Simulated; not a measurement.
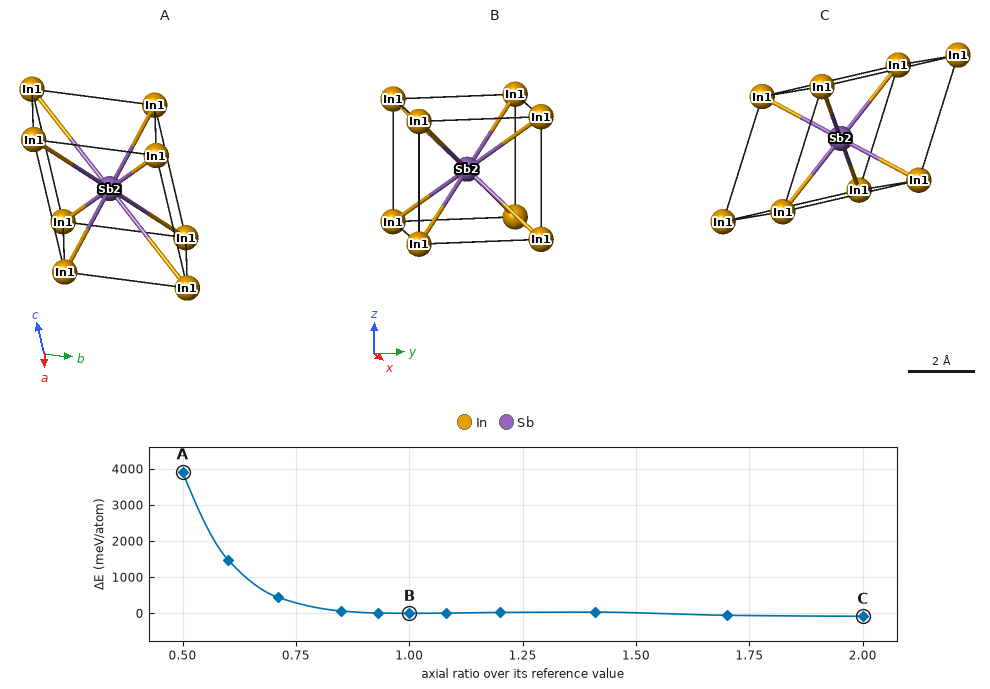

Energy scan for solid InSb (Pm-3m), in which the ratio of the cell's length along [111] to its lengths across, counted as 1 for the reference, is changed at fixed volume (a trigonal path), with the atoms kept at their fractional coordinates. x, y and z are the Cartesian axes of the input. The lettered frames are marked on the plot. The picture is a ball-and-stick view of the cell of the calculation, seen slightly off an axis.

The calculation used DFT PBE+D3(BJ), scalar-relativistic, plane waves, PAW. (plane-wave cutoff 420 eV; k-point mesh 14 × 14 × 14; occupations gaussian; smearing width 0.15 eV; no spin polarisation). Energies (free energies at the smearing named) are counted from the cell as listed in its source, which wasn't relaxed.

Q: Describe the profile.

A: Of the computed points the lowest is at the relative ratio 2.00, −81 meV/atom. The end points stand at 3920 meV/atom (0.50) and −81 meV/atom (2.00). The unrelaxed reference is under a pressure of −2.4 GPa. The distortion takes the space group from Pm-3m to R-3m, except for Fm-3m at 2.00. At the relative ratio 2.00 the cell of the drawing goes a 3.808 → 4.274 Å, b 3.808 → 4.274 Å, c 3.808 → 4.274 Å, α 90.0° → 60.0°, β 90.0° → 60.0°, γ 90.0° → 60.0°.

Cost: 11 of the runs behind this (PBE+D3(BJ) single point; inputs of 2 atoms) needed 4.8 to 19 s of wall time each (median 13 s), on one thread of Intel Xeon at 2.7 GHz. Launch command: `dft run input.yaml --threads 1 --pin off --max-ram 2560MiB --backend cpu --events-out ev --progress --plain --runs-dir out`. The hosts were shared, so the times are rough. The program was a development build.
